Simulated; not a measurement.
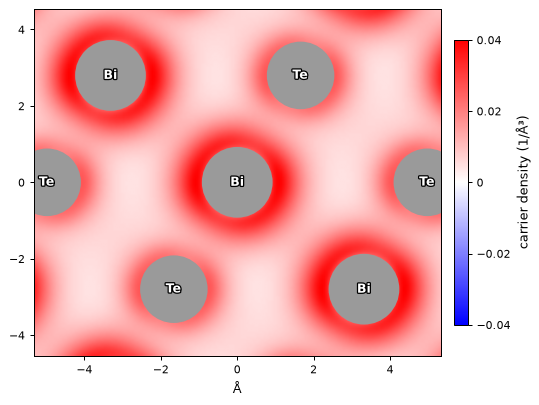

Figure 1: BiTe. Where the hole sits when 0.5 electron is taken from the 2-atom cell of the calculation (uniform compensating background, atoms fixed); the change of density for each carrier, counted positive where the carrier is: a map on the (110) plane of the conventional cell, with grey discs over the atomic cores. Cores are masked to 0.9 Å (Bi) and 0.9 Å (Te).

Space group R-3m. The cell comes from a database of computed structures, not from a measurement.

Theory: DFT PBE, scalar-relativistic, plane waves, PAW.

Core electrons are frozen (PAW), so the fields are smoothed inside the atomic spheres.

Q: Describe the change of density.

A: Summed over atomic cells sized by the Bader volumes, the hole divides as Bi about 55 % and Te about 45 %; these cells fill 45 % (Bi) and 55 % (Te) of the volume, so no element is strongly preferred.
Over the whole cell, outside the cores, it is densest 1.1 Å from a bismuth nucleus.
The counter-flow of charge adds up to under 0.1 e for each carrier.
These are shares of the net change, screening included; the states that take the carrier can be more concentrated.
This is very heavy doping, far beyond the dilute limit.

Two timed runs behind this (inputs of 2 atoms) needed 24 s of wall time each, on one thread of Arm Neoverse N1. Launch command: `dft run input.yaml --threads 1 --pin off --max-ram 2560MiB --backend cpu --events-out ev --progress --plain --runs-dir out`. The hosts were shared, and the program was a development build.
